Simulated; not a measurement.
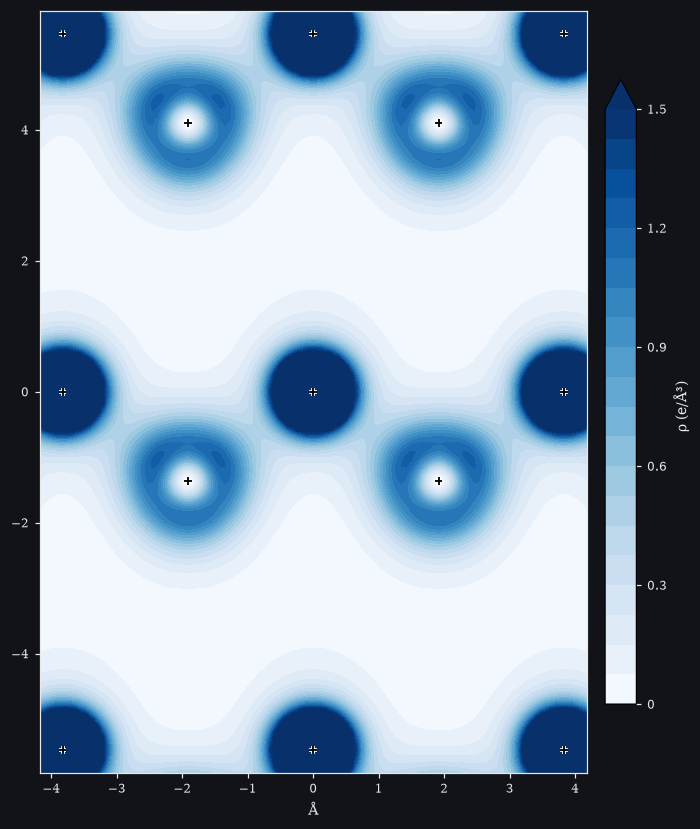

The valence pseudo-density on a plane through atoms (crosses mark nuclei in the plane).

Theory: DFT, PBE, plane-wave PAW, default files, scalar-relativistic.

Candidates:
A. ZnS, a = 3.83 Å, b = 3.83 Å, c = 5.47 Å, α = 90.00°, β = 90.00°, γ = 90.00°. Space group I-4m2.
B. Cu2O, a = 4.27 Å, b = 4.27 Å, c = 4.40 Å, α = 90.00°, β = 90.00°, γ = 90.00°. Space group P4₂/nnm; computed without spin polarisation.
C. AlAs, a = 5.66 Å, b = 5.66 Å, c = 5.66 Å, α = 90.00°, β = 90.00°, γ = 90.00°. Space group F-43m; computed pressure about 3 GPa in this cell.

Which system is this?

Candidate A: ZnS on the (100) plane of the conventional cell, which holds Zn and S. Zn–S (2.35 Å): the density is about 0.5 e/Å³ at the midpoint.

Timing: 3 timed runs behind this (inputs of 2 to 6 atoms) needed 4.1 to 11 s of wall time each, on one thread of Intel Xeon 6975P-C (Granite Rapids). The hosts were shared with other jobs. The program was a development build.
